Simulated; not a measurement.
## Run report: BaPtSi3, geometry relaxation (part 1 of 2)

The run: geometry relaxation of BaPtSi3 (I4mm, 5 atoms in the cell). Method and program: DFT LDA, scalar-relativistic, plane waves, PAW, no spin polarisation.

The structure derives from a Materials Project entry. Figures and captions count atoms from 1; the log counts them from 0 in places.

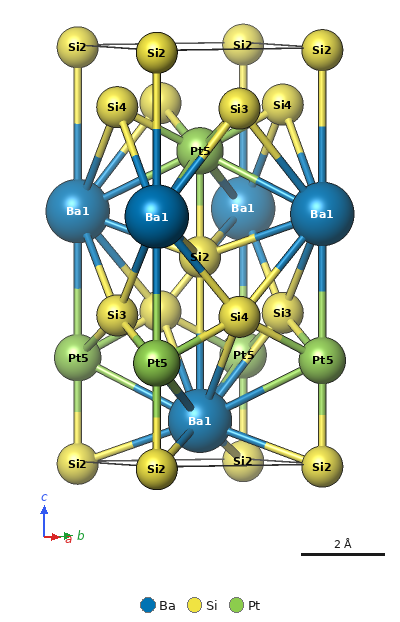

**Figure 1.** The starting structure (ball-and-stick view of the cell 2 times as large as that of the calculation, set on its symmetry axes, seen at an oblique angle; atoms are numbered from 1 in the order of the input).

**Input**
```yaml
crystal:
  lattice:
    - [-2.219926831, 2.219926831, 5.0427796214]
    - [2.219926831, -2.219926831, 5.0427796214]
    - [2.219926831, 2.219926831, -5.0427796214]
  atoms:
    - { symbol: Ba, position: [0.601017105, 0.601017105, 0.0] }
    - { symbol: Si, position: [0.9943464752, 0.9943464752, 0.0] }
    - { symbol: Si, position: [0.3571510963, 0.8571510963, 0.5] }
    - { symbol: Si, position: [0.8571510963, 0.3571510963, 0.5] }
    - { symbol: Pt, position: [0.2491332373, 0.2491332373, 0.0] }
basis:
  ecutwfc: 420
kpoints:
  mp_grid: { grid: [12, 12, 12] }
hamiltonian:
  xc: lda
scf:
  occupations: { method: gaussian, width: 0.1 }
output:
  forces: true
  stress: true
  eigenvalues: true
  write_density: true
  write_potential: true
  elf: true
  volumetric_format: npy
relax:
  adjacent_minimum: "off"
  f_tol: 0.005
  max_steps: 50
  cell: { stress_tol: 0.05 }
```

Run on 2 threads of Arm Neoverse V1, 24 GiB of memory available, shared host.

Launch command:
```bash
dft run input.yaml --threads 2 --pin off --max-ram 5120MiB --backend cpu --events-out ev --progress --plain --runs-dir out
```

**Log**
```
Engine: dft, aarch64-unknown-linux-gnu
Pseudopotentials: kind: paw
Pseudopotential: Ba, paw, valence charge 10, recommended cutoff 420 eV (normal), Ba.paw
Pseudopotential: Si, paw, valence charge 4, recommended cutoff 420 eV (normal), Si.paw
Pseudopotential: Pt, paw, valence charge 18, recommended cutoff 420 eV (normal), Pt.paw
Functional definition: SPW92
  exchange = slater_x
  correlation = pw_c
Crystal: 5 atoms, lattice volume = 99.405 Å³
Basis set: ecut = 420 eV, 1961 PW (Γ)
Bands: 25, of which v1, the nominal top of the filled ones, is band 20 counted from 1 (19 counted from 0)
Symmetry: 8 space group operations
Space group: I4mm (ITA 107), of the structure as read, at distance tolerance 4.6e-5 Å
k-points: 163 of 1728 (time reversal used)
Non-local potential: Ba, projectors of the file, l = 0: 3, l = 1: 2, l = 2: 2, l = 3: 2
Non-local potential: Si, projectors of the file, l = 0: 2, l = 1: 2, l = 2: 2
Non-local potential: Pt, projectors of the file, l = 0: 3, l = 1: 2, l = 2: 2, l = 3: 1
PAW form: soft (Blöchl's): semilocal exchange-correlation on the pseudo side does not see the compensation charge
PAW frozen core: Ba, regenerated for the run's functional, and the local potential with it (the file was generated under x = pbe(κ = 0.804, μ = 0.2195149727645171), c = pbe(β = 0.06672455060314922))
PAW frozen core: Si, regenerated for the run's functional, and the local potential with it (the file was generated under x = pbe(κ = 0.804, μ = 0.2195149727645171), c = pbe(β = 0.06672455060314922))
PAW frozen core: Pt, regenerated for the run's functional, and the local potential with it (the file was generated under x = pbe(κ = 0.804, μ = 0.2195149727645171), c = pbe(β = 0.06672455060314922))
PAW one-centre angular grid: Ba, 194 points (default); XC on 64 Gauss nodes
PAW one-centre angular grid: Si, 110 points (default); XC on 64 Gauss nodes
PAW one-centre angular grid: Pt, 590 points (default); XC on 64 Gauss nodes
Initial density: superposition of atomic densities (neutral atoms: chi_scale 0, normalization atom), corrected by the library's trained network
Initial wavefunctions: pseudopotential atomic-orbital guess
Functional: x = slater, c = lda
SCF iter   1: F=—  HF=-19854.055443 eV  |F-HF|=—  |Δ(HF+E_count)|=         —  Δρ=4.93e-3  dr2=1.73e-2  ethr=1.77e-3  ⟨swp⟩=7.0  Hψ=20903  notcnv=0
preconditioner: auto → Kerker (q_TF=auto, 2.344 Å⁻¹)  [metal: Δε(μ)=0.019 eV  Ē_g=8.476 eV  σ=0.100 eV  W_gap=0.11  n_scr=14 (ndim 8)  ℏωp=20.4 eV  f_vac=0.000  D(μ)=1.53/eV (n_scr^D=10)]
SCF iter   2: F=—  HF=-19854.052328 eV  |F-HF|=—  |Δ(HF+E_count)|=   3.11e-3  Δρ=2.83e-3  dr2=6.10e-3  ethr=4.32e-5  ⟨swp⟩=2.1  Hψ=6538  notcnv=0  defer=1
SCF iter   3: F=—  HF=-19854.050927 eV  |F-HF|=—  |Δ(HF+E_count)|=   1.40e-3  Δρ=1.08e-3  dr2=1.89e-3  ethr=1.53e-5  ⟨swp⟩=2.2  Hψ=6623  notcnv=0  defer=1
SCF iter   4: F=—  HF=-19854.050556 eV  |F-HF|=—  |Δ(HF+E_count)|=   3.71e-4  Δρ=2.57e-4  dr2=7.83e-5  ethr=4.73e-6  ⟨swp⟩=2.2  Hψ=6559  notcnv=0  defer=1
SCF iter   5: F=—  HF=-19854.050536 eV  |F-HF|=—  |Δ(HF+E_count)|=   1.98e-5  Δρ=6.49e-5  dr2=8.77e-6  ethr=1.96e-7  ⟨swp⟩=2.5  Hψ=7042  notcnv=0  defer=1
SCF iter   6: F=—  HF=-19854.050534 eV  |F-HF|=—  |Δ(HF+E_count)|=   1.87e-6  Δρ=1.90e-5  dr2=8.39e-7  ethr=2.19e-8  ⟨swp⟩=2.4  Hψ=6084  notcnv=0  defer=1
SCF iter   7: F=-19854.050534 eV  HF=-19854.050534 eV  |F-HF|=1.59e-8  |Δ(HF+E_count)|=   2.22e-7  Δρ=3.02e-6  dr2=2.17e-8  ethr=2.50e-10  ⟨swp⟩=11.1  Hψ=33684  notcnv=0
SCF 1 converged in 7 iterations: F = -19854.050534 eV  dr2 = 2.17e-8
  greatest PAW one-centre occupation: 1.000 electrons in one spin orbital (limit 2), on the Pt atom at site 4 (counted from 0), in its partial waves of l = 0
relax step   1: F+E_penalty+E_count = -19854.05053394 eV  Δ(F+E_penalty+E_count) = +0.000e0 eV  max|allowed force component| = 1.680e-1 eV/Å  Δτ_max = 0.0000 Å  P = -5.424 GPa  Ω = 99.405 Å³  (7 SCF iters, dr2 threshold 1.00e-7 eV, accepted)
Crystal: 5 atoms, lattice volume = 92.488 Å³
Basis set: ecut = 420 eV, 1793 PW (Γ)
Initial density: handed on by an earlier stage of this run
Initial wavefunctions: those handed on with the density
iter 1 solved again at ethr=6.75e-4 eV; its pass at ethr=3.10e-3 eV (dr2=2.70e-1 eV) is discarded
SCF iter   1: F=—  HF=-19854.190443 eV  |F-HF|=—  |Δ(HF+E_count)|=         —  Δρ=1.17e-2  dr2=2.78e-1  ethr=6.75e-4  ⟨swp⟩=1.1  Hψ=23324  notcnv=0
preconditioner: auto → Kerker (q_TF=auto, 2.373 Å⁻¹)  [metal: Δε(μ)=0.016 eV  Ē_g=8.717 eV  σ=0.100 eV  W_gap=0.09  n_scr=14 (ndim 8)  ℏωp=21.1 eV  f_vac=0.000  D(μ)=1.43/eV (n_scr^D=10)]
SCF iter   2: F=—  HF=-19854.141232 eV  |F-HF|=—  |Δ(HF+E_count)|=   4.92e-2  Δρ=3.47e-3  dr2=1.42e-2  ethr=6.75e-4  ⟨swp⟩=2.0  Hψ=6355  notcnv=0
SCF iter   3: F=—  HF=-19854.138921 eV  |F-HF|=—  |Δ(HF+E_count)|=   2.31e-3  Δρ=1.91e-3  dr2=5.68e-3  ethr=3.55e-5  ⟨swp⟩=1.8  Hψ=4948  notcnv=0
SCF iter   4: F=—  HF=-19854.137333 eV  |F-HF|=—  |Δ(HF+E_count)|=   1.59e-3  Δρ=3.40e-4  dr2=2.16e-4  ethr=1.42e-5  ⟨swp⟩=2.2  Hψ=6947  notcnv=0
SCF iter   5: F=—  HF=-19854.137281 eV  |F-HF|=—  |Δ(HF+E_count)|=   5.21e-5  Δρ=1.03e-4  dr2=1.36e-5  ethr=5.39e-7  ⟨swp⟩=2.0  Hψ=7205  notcnv=0
SCF iter   6: F=—  HF=-19854.137278 eV  |F-HF|=—  |Δ(HF+E_count)|=   3.22e-6  Δρ=2.63e-5  dr2=6.54e-7  ethr=3.41e-8  ⟨swp⟩=2.0  Hψ=7139  notcnv=0
SCF iter   7: F=-19854.137278 eV  HF=-19854.137278 eV  |F-HF|=1.44e-8  |Δ(HF+E_count)|=   1.47e-7  Δρ=4.14e-6  dr2=2.21e-8  ethr=1.25e-9  ⟨swp⟩=13.0  Hψ=34493  notcnv=0
SCF 2 converged in 7 iterations: F = -19854.137278 eV  dr2 = 2.21e-8
  Residual-converged pass: ⟨swp⟩=1.0  Hψ=4731  notcnv=0  max |occ|·‖R‖ = 6.9e-9 eV (tolerance 1.0e-8 eV)  dr2=2.21e-8  dr2_onsite=1.09e-9  max |Δocc| = 5.2e-11
relax step   2: F+E_penalty+E_count = -19854.13727778 eV  Δ(F+E_penalty+E_count) = -8.674e-2 eV  max|allowed force component| = 1.159e-1 eV/Å  Δτ_max = 0.0249 Å  P = +2.006 GPa  Ω = 92.488 Å³  energy of the carried Pulay correction = +1.256e-3 eV  (7 SCF iters, dr2 threshold 5.00e-7 eV, accepted)
Crystal: 5 atoms, lattice volume = 94.220 Å³
Basis set: ecut = 420 eV, 1873 PW (Γ)
iter 1 solved again at ethr=3.32e-5 eV; its pass at ethr=3.10e-3 eV (dr2=1.33e-2 eV) is discarded
SCF iter   1: F=—  HF=-19854.150276 eV  |F-HF|=—  |Δ(HF+E_count)|=         —  Δρ=2.84e-3  dr2=1.42e-2  ethr=3.32e-5  ⟨swp⟩=1.9  Hψ=24256  notcnv=0
preconditioner: auto → Kerker (q_TF=auto, 2.365 Å⁻¹)  [metal: Δε(μ)=0.015 eV  Ē_g=8.706 eV  σ=0.100 eV  W_gap=0.09  n_scr=14 (ndim 8)  ℏωp=21.0 eV  f_vac=0.000  D(μ)=1.45/eV (n_scr^D=10)]
SCF iter   2: F=—  HF=-19854.147501 eV  |F-HF|=—  |Δ(HF+E_count)|=   2.78e-3  Δρ=1.06e-3  dr2=1.32e-3  ethr=3.32e-5  ⟨swp⟩=2.0  Hψ=5294  notcnv=0
SCF iter   3: F=—  HF=-19854.147246 eV  |F-HF|=—  |Δ(HF+E_count)|=   2.55e-4  Δρ=5.69e-4  dr2=5.28e-4  ethr=3.29e-6  ⟨swp⟩=1.4  Hψ=4256  notcnv=0
SCF iter   4: F=—  HF=-19854.147077 eV  |F-HF|=—  |Δ(HF+E_count)|=   1.69e-4  Δρ=9.56e-5  dr2=1.78e-5  ethr=1.32e-6  ⟨swp⟩=2.0  Hψ=6857  notcnv=0
SCF iter   5: F=—  HF=-19854.147076 eV  |F-HF|=—  |Δ(HF+E_count)|=   4.69e-7  Δρ=1.67e-5  dr2=3.75e-7  ethr=1.25e-9  ⟨swp⟩=10.9  Hψ=38673  notcnv=0
SCF iter   6: F=-19854.147076 eV  HF=-19854.147076 eV  |F-HF|=1.90e-9  |Δ(HF+E_count)|=   7.14e-8  Δρ=3.62e-6  dr2=1.22e-8  ethr=9.38e-10  ⟨swp⟩=7.7  Hψ=28465  notcnv=0
SCF 3 converged in 6 iterations: F = -19854.147076 eV  dr2 = 1.22e-8
relax step   3: F+E_penalty+E_count = -19854.14707618 eV  Δ(F+E_penalty+E_count) = -9.798e-3 eV  max|allowed force component| = 1.141e-1 eV/Å  Δτ_max = 0.0165 Å  P = -0.156 GPa  Ω = 94.220 Å³  energy of the carried Pulay correction = +9.333e-4 eV  (6 SCF iters, dr2 threshold 5.00e-7 eV, accepted)
Crystal: 5 atoms, lattice volume = 94.068 Å³
Basis set: ecut = 420 eV, 1857 PW (Γ)
iter 1 solved again at ethr=2.62e-6 eV; its pass at ethr=3.10e-3 eV (dr2=1.05e-3 eV) is discarded
SCF iter   1: F=—  HF=-19854.148432 eV  |F-HF|=—  |Δ(HF+E_count)|=         —  Δρ=7.14e-4  dr2=1.13e-3  ethr=2.62e-6  ⟨swp⟩=2.3  Hψ=20336  notcnv=0
preconditioner: auto → Kerker (q_TF=auto, 2.366 Å⁻¹)  [metal: Δε(μ)=0.031 eV  Ē_g=8.698 eV  σ=0.100 eV  W_gap=0.17  n_scr=14 (ndim 8)  ℏωp=21.0 eV  f_vac=0.000  D(μ)=1.45/eV (n_scr^D=10)]
SCF iter   2: F=—  HF=-19854.148230 eV  |F-HF|=—  |Δ(HF+E_count)|=   2.02e-4  Δρ=4.34e-4  dr2=4.96e-4  ethr=2.62e-6  ⟨swp⟩=1.0  Hψ=4075  notcnv=0
SCF iter   3: F=—  HF=-19854.148069 eV  |F-HF|=—  |Δ(HF+E_count)|=   1.62e-4  Δρ=8.02e-5  dr2=8.75e-6  ethr=1.24e-6  ⟨swp⟩=2.1  Hψ=6851  notcnv=0
SCF iter   4: F=—  HF=-19854.148067 eV  |F-HF|=—  |Δ(HF+E_count)|=   2.06e-6  Δρ=2.30e-5  dr2=6.23e-7  ethr=2.19e-8  ⟨swp⟩=2.1  Hψ=7074  notcnv=0
SCF iter   5: F=-19854.148066 eV  HF=-19854.148067 eV  |F-HF|=2.58e-7  |Δ(HF+E_count)|=   6.71e-8  Δρ=1.47e-5  dr2=3.04e-7  ethr=1.25e-9  ⟨swp⟩=11.9  Hψ=34729  notcnv=0
SCF 4 converged in 5 iterations: F = -19854.148066 eV  dr2 = 3.04e-7
  Residual-converged pass: ⟨swp⟩=1.0  Hψ=4728  notcnv=0  max |occ|·‖R‖ = 7.0e-9 eV (tolerance 1.0e-8 eV)  dr2=3.04e-7  dr2_onsite=3.09e-8  max |Δocc| = 4.6e-11
relax step   4: F+E_penalty+E_count = -19854.14806631 eV  Δ(F+E_penalty+E_count) = -9.901e-4 eV  max|allowed force component| = 8.760e-3 eV/Å  Δτ_max = 0.0116 Å  P = -0.002 GPa  Ω = 94.068 Å³  energy of the carried Pulay correction = +9.614e-4 eV  (5 SCF iters, dr2 threshold 5.00e-7 eV, accepted)
Crystal: 5 atoms, lattice volume = 94.086 Å³
iter 1 solved again at ethr=3.12e-8 eV; its pass at ethr=3.10e-3 eV (dr2=1.25e-5 eV) is discarded
SCF iter   1: F=—  HF=-19854.148062 eV  |F-HF|=—  |Δ(HF+E_count)|=         —  Δρ=7.90e-5  dr2=1.28e-5  ethr=3.12e-8  ⟨swp⟩=2.5  Hψ=20523  notcnv=0
preconditioner: auto → Kerker (q_TF=auto, 2.366 Å⁻¹)  [metal: Δε(μ)=0.028 eV  Ē_g=8.698 eV  σ=0.100 eV  W_gap=0.16  n_scr=14 (ndim 8)  ℏωp=21.0 eV  f_vac=0.000  D(μ)=1.45/eV (n_scr^D=10)]
SCF iter   2: F=—  HF=-19854.148060 eV  |F-HF|=—  |Δ(HF+E_count)|=   1.47e-6  Δρ=4.53e-5  dr2=4.36e-6  ethr=3.12e-8  ⟨swp⟩=1.7  Hψ=4321  notcnv=0
SCF iter   3: F=—  HF=-19854.148068 eV  |F-HF|=—  |Δ(HF+E_count)|=   8.15e-6  Δρ=1.57e-5  dr2=4.89e-7  ethr=1.09e-8  ⟨swp⟩=2.5  Hψ=6875  notcnv=0
SCF iter   4: F=—  HF=-19854.148068 eV  |F-HF|=—  |Δ(HF+E_count)|=   1.10e-7  Δρ=4.51e-6  dr2=4.61e-8  ethr=1.22e-9  ⟨swp⟩=2.1  Hψ=6646  notcnv=0
SCF iter   5: F=-19854.148068 eV  HF=-19854.148068 eV  |F-HF|=1.55e-9  |Δ(HF+E_count)|=   1.21e-8  Δρ=1.64e-6  dr2=2.98e-9  ethr=1.20e-11  ⟨swp⟩=6.8  Hψ=26601  notcnv=0
SCF 5 converged in 5 iterations: F = -19854.148068 eV  dr2 = 2.98e-9
relax step   5: F+E_penalty+E_count = -19854.14806807 eV  Δ(F+E_penalty+E_count) = -1.757e-6 eV  max|allowed force component| = 8.644e-3 eV/Å  Δτ_max = 0.0019 Å  P = -0.014 GPa  Ω = 94.086 Å³  energy of the carried Pulay correction = +9.580e-4 eV  (5 SCF iters, dr2 threshold 4.80e-9 eV, accepted)
Crystal: 5 atoms, lattice volume = 94.074 Å³
iter 1 solved again at ethr=4.30e-9 eV; its pass at ethr=3.10e-3 eV (dr2=1.72e-6 eV) is discarded
SCF iter   1: F=—  HF=-19854.148076 eV  |F-HF|=—  |Δ(HF+E_count)|=         —  Δρ=3.46e-5  dr2=1.93e-6  ethr=4.30e-9  ⟨swp⟩=2.3  Hψ=20703  notcnv=0
preconditioner: auto → Kerker (q_TF=auto, 2.366 Å⁻¹)  [metal: Δε(μ)=0.027 eV  Ē_g=8.698 eV  σ=0.100 eV  W_gap=0.15  n_scr=14 (ndim 8)  ℏωp=21.0 eV  f_vac=0.000  D(μ)=1.45/eV (n_scr^D=10)]
SCF iter   2: F=—  HF=-19854.148076 eV  |F-HF|=—  |Δ(HF+E_count)|=   3.64e-7  Δρ=1.97e-5  dr2=5.69e-7  ethr=4.30e-9  ⟨swp⟩=2.6  Hψ=6218  notcnv=0
SCF iter   3: F=—  HF=-19854.148076 eV  |F-HF|=—  |Δ(HF+E_count)|=   1.52e-7  Δρ=6.71e-6  dr2=9.03e-8  ethr=1.42e-9  ⟨swp⟩=2.7  Hψ=6847  notcnv=0
SCF iter   4: F=-19854.148076 eV  HF=-19854.148076 eV  |F-HF|=1.66e-9  |Δ(HF+E_count)|=   2.01e-8  Δρ=1.47e-6  dr2=2.94e-9  ethr=1.17e-11  ⟨swp⟩=7.4  Hψ=27283  notcnv=0
SCF 6 converged in 4 iterations: F = -19854.148076 eV  dr2 = 2.94e-9
relax step   6: F+E_penalty+E_count = -19854.14807565 eV  Δ(F+E_penalty+E_count) = -7.588e-6 eV  max|allowed force component| = 1.277e-4 eV/Å  Δτ_max = 0.0009 Å  P = +0.001 GPa  Ω = 94.074 Å³  energy of the carried Pulay correction = +9.603e-4 eV  (4 SCF iters, dr2 threshold 4.67e-9 eV, accepted)
Initial wavefunctions: pseudopotential atomic-orbital guess (no wavefunctions were taken with the density)
iter 1 solved again at ethr=4.21e-7 eV; its pass at ethr=3.10e-3 eV (dr2=1.68e-4 eV) is discarded
SCF iter   1: F=—  HF=-19854.147259 eV  |F-HF|=—  |Δ(HF+E_count)|=         —  Δρ=5.61e-5  dr2=4.13e-7  ethr=4.21e-7  ⟨swp⟩=3.0  Hψ=31932  notcnv=0
SCF iter   2: F=—  HF=-19854.147252 eV  |F-HF|=—  |Δ(HF+E_count)|=   6.98e-6  Δρ=2.87e-5  dr2=1.02e-7  ethr=1.03e-9  ⟨swp⟩=2.2  Hψ=6861  notcnv=0
SCF iter   3: F=—  HF=-19854.147252 eV  |F-HF|=—  |Δ(HF+E_count)|=   7.20e-8  Δρ=4.09e-6  dr2=9.41e-9  ethr=2.54e-10  ⟨swp⟩=2.6  Hψ=6985  notcnv=0
SCF iter   4: F=—  HF=-19854.147252 eV  |F-HF|=—  |Δ(HF+E_count)|=    0.00e0  Δρ=5.27e-7  dr2=1.71e-10  ethr=2.35e-11  ⟨swp⟩=2.3  Hψ=7196  notcnv=0
SCF iter   5: F=-19854.147252 eV  HF=-19854.147252 eV  |F-HF|=2.55e-11  |Δ(HF+E_count)|=  7.28e-12  Δρ=1.10e-7  dr2=2.28e-11  ethr=1.00e-12  ⟨swp⟩=6.7  Hψ=22371  notcnv=0
SCF 7 converged in 5 iterations: F = -19854.147252 eV  dr2 = 2.28e-11
relax step   7: F+E_penalty+E_count = -19854.14725211 eV  Δ(F+E_penalty+E_count) = +8.235e-4 eV  max|allowed force component| = 2.906e-4 eV/Å  Δτ_max = 0.0000 Å  P = -0.007 GPa  Ω = 94.074 Å³  stress off target by 7.32e-3 GPa  SCF on the basis re-selected at this cell (its energy is not comparable with the rows above)  (5 SCF iters)
```

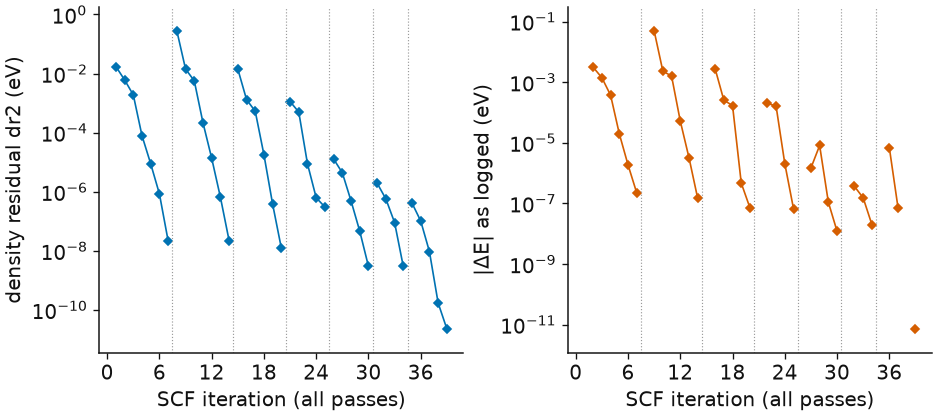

**Figure 2.** Convergence of the self-consistent field: density residual dr2 and size of the energy change against the SCF iteration. The dotted lines part the SCF passes of the relaxation: geometry steps, rejected trials and re-solves on a re-selected basis. The 7 passes take 4 to 7 iterations each, 39 in all.

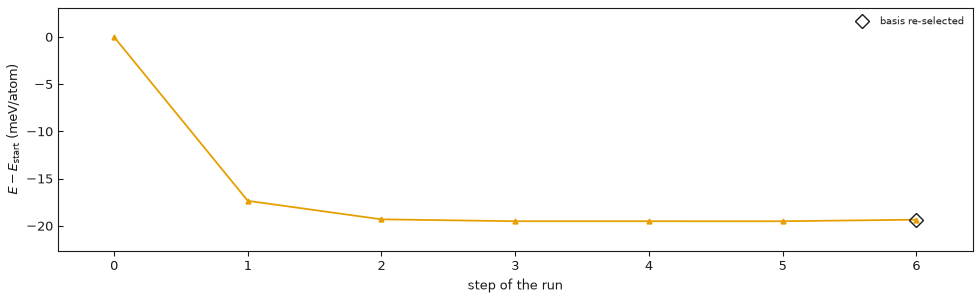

**Figure 3.** Progress of the relaxation, step by step (the first geometry is step 0 here and step 1 in the log).

Timing: the LDA cell relaxation behind this (5 atoms in its input) took 3.3 min of wall time on 2 threads of Arm Neoverse V1. The machine was shared, and the program was a development build.
